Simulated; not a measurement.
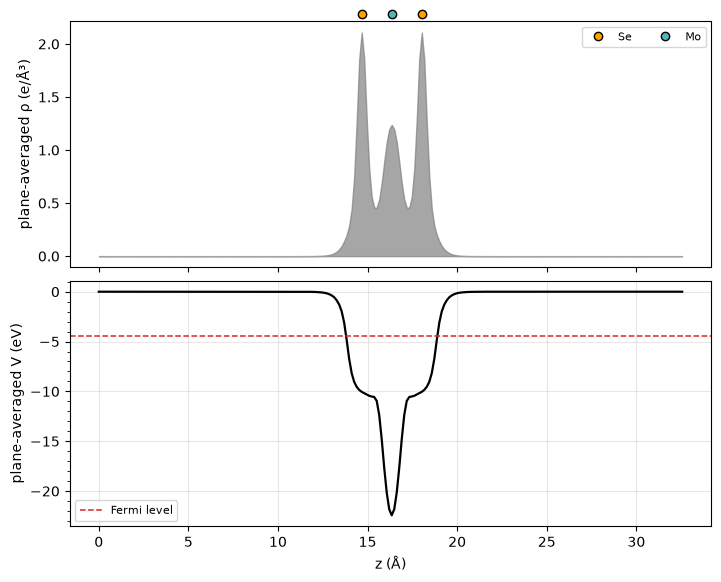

MoSe₂ (slab). Plane average of the electrostatic potential energy of an electron and of the valence electron density across the slab. Circles mark the heights of the atoms.

Changed on purpose from its base cell (strain along x -0.008, atoms relaxed); computed without spin polarisation.

Method: DFT PBE+D3(BJ), scalar-relativistic, plane waves, PAW.

In a PAW calculation such maps are meaningful between the atoms, not at the nuclei.

**How far above the Fermi level of the calculation is the vacuum level?**

4.5 eV. The slab has a gap, so the Fermi level lies inside it and this isn't a work function in the metallic sense.

**What are the slab's thickness and the vacuum gap?**

The outermost nuclei are 3.4 Å apart, in 3 atomic planes; the empty part of the cell is 29.3 Å wide.

A run of the PBE+D3(BJ) relaxation behind this (3 atoms in its input) took 1.7 min (wall time) on one thread of Arm Neoverse V1, with a peak memory of 0.54 GiB. The host was shared, so the time is rough. The program was a development build.
